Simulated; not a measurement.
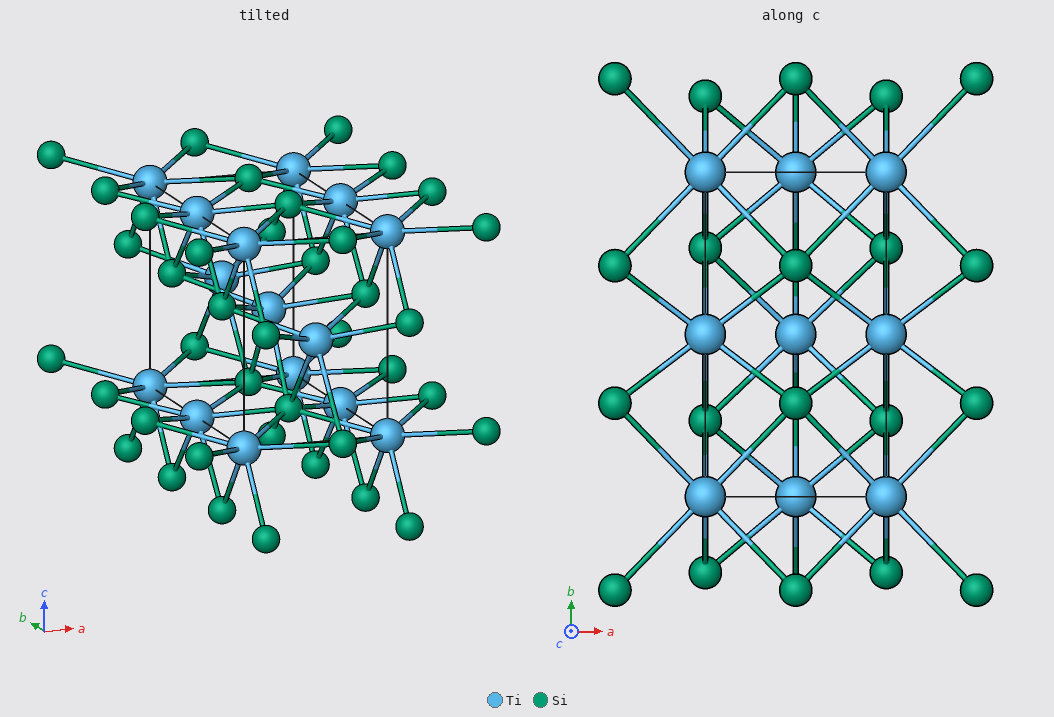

View slightly off an axis and along the c axis, drawn as a ball-and-stick model. The parallelepiped is the conventional unit cell. Some atoms of the next cells are drawn as well.

Caption:

The solid is TiSi. The structure has Pmm2 (No. 25) symmetry and a primitive orthorhombic lattice. The cell holds 8 atoms (4 Ti, 4 Si), Z = 4. The Ti atoms are each bonded to six Si. The Si atoms are each bonded to six Ti. Not all metal-metal contacts are counted. The bonds build a three-dimensional framework.

The structure was taken from a structure as deposited in the Crystallography Open Database. Earlier steps of the study, as a rule a relaxation of our own, may have changed the cell and positions, so they can lie some per cent off the listed ones. It was run through an electronic-structure code as a DFT input.

At this level of theory the run's own cell isn't at rest (compressed, at 17 GPa and force components up to 3.4 eV/Å), so its distances can differ from those at equilibrium, the more so the softer the solid.

Run time: a run of the r2SCAN single point behind this (8 atoms in its input) took 18 s of wall time on 2 threads of Arm Neoverse V2, with a peak memory of 0.6 GiB. The host was shared, so the time is rough. The program was a development build.
